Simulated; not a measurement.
The structure in question:

```cif
data_structure
_symmetry_space_group_name_H-M 'P 1'
_symmetry_Int_Tables_number 1
_cell_length_a 2.7341
_cell_length_b 2.7341
_cell_length_c 4.3197
_cell_angle_alpha 90.000
_cell_angle_beta 90.000
_cell_angle_gamma 120.000
_cell_volume 27.96
loop_
_atom_site_label
_atom_site_type_symbol
_atom_site_fract_x
_atom_site_fract_y
_atom_site_fract_z
_atom_site_occupancy
Os1 Os 0.33333 0.66667 0.73843 1
Os2 Os 0.66667 0.33333 0.26157 1
```

> Interpret the file: composition, symmetry and coordination.

The element is osmium. The structure has P-3m1 (No. 164) symmetry and a primitive hexagonal lattice. The cell holds two atoms. Os sits among twelve Os in a distorted anticuboctahedral arrangement at 2.60 to 2.76 Å. The bonds build a three-dimensional framework.

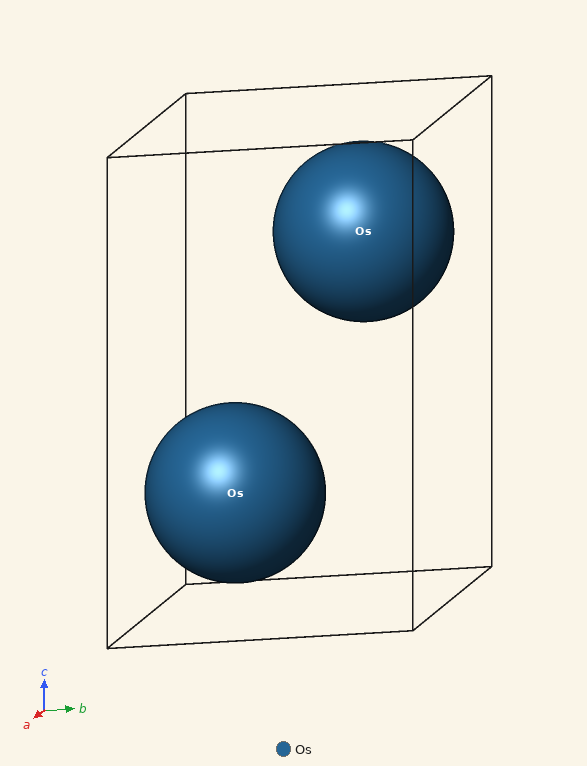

View slightly off an axis, drawn as a spheres-only model. The conventional unit cell is outlined; an atom on or near a face, edge or corner is repeated at each equivalent position. Colours: osmium blue.

Source of the structure: a structure as deposited in the Crystallography Open Database. The cell was then strained or its atoms displaced on purpose. A calculation with the program used it as input.

At this level of theory the run's own cell isn't at rest (force components up to 1.7 eV/Å), so its distances can differ from those at equilibrium, the more so the softer the solid.

Timing: the PBEsol single point behind this (2 atoms in its input) took 13 s on one thread of Arm Neoverse V1, with a peak memory of 0.43 GiB. Launch command: `dft run input.yaml --threads 1 --pin off --max-ram 2560MiB --backend cpu --events-out ev --progress --plain --runs-dir out`. The host was shared, so the time is rough. The program was a development build.
